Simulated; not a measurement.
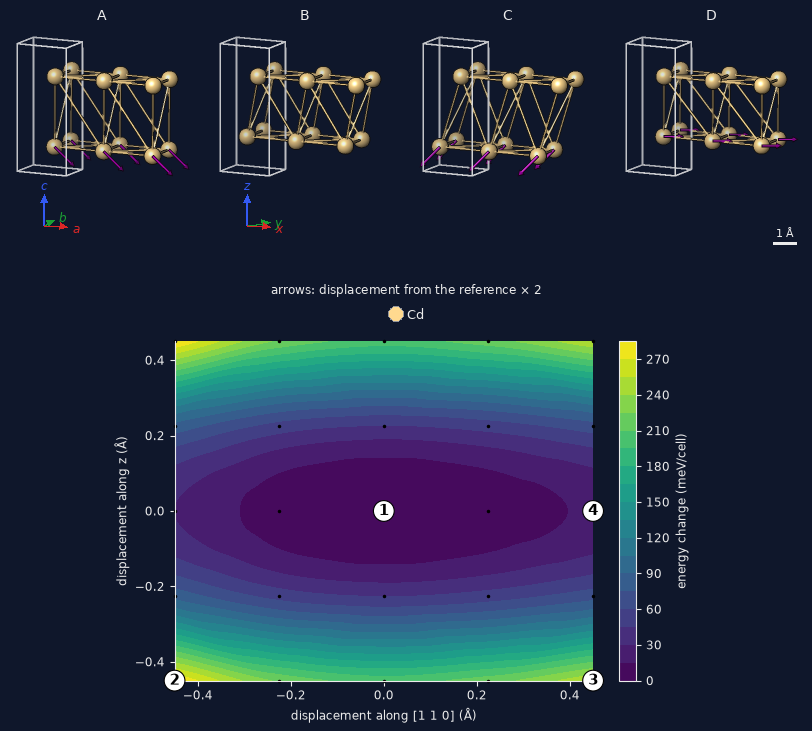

A scan of crystalline Cd (P6_3/mmc): a Cd atom (one in each cell of 2 atoms) is moved over the plane of the Cartesian directions [1 1 0] and z, all else fixed. The map is interpolated between the computed points (dots). The frames are shuffled; each belongs to one numbered point. Style: ball-and-stick. Shown: the cell of the calculation, repeated 3 × 2 × 1 with one cell outlined, nearly along the normal of the scanned plane. Purple arrows: displacements from the reference.

Computed with DFT PBEsol, scalar-relativistic, plane waves, PAW. (plane-wave cutoff 420 eV; k-point mesh 18 × 18 × 8; occupations gaussian; smearing width 0.15 eV; no spin polarisation). Energies (free energies at the smearing named) are counted from the cell as listed in its source, which wasn't relaxed.

Which frame belongs to which numbered point?

Point 1 is frame B, at (0.000, 0.000) and 0.0 meV/cell; 2 is frame C, at (−0.450, −0.450) and 284.9 meV/cell; 3 is frame A, at (0.450, −0.450) and 252.7 meV/cell; 4 is frame D, at (0.450, 0.000) and 18.0 meV/cell. In pairs of (displacement along [1 1 0] (Å); displacement along z (Å)): the lowest computed point lies at (0.000, 0.000) (0.0 meV/cell), the highest at (−0.450, −0.450), (−0.450, 0.450) (284.9 meV/cell).  Over the ranges scanned the energy rises more along the second axis, the displacement along z.

Cost: 15 of the runs behind this (PBEsol single point; inputs of 2 atoms) needed 12 to 62 s of wall time each (median 60 s), on one thread of Arm Neoverse V1. Launch command: `dft run input.yaml --threads 1 --pin off --max-ram 2560MiB --backend cpu --events-out ev --progress --plain --runs-dir out`. The hosts were shared with other jobs. The program was a development build.
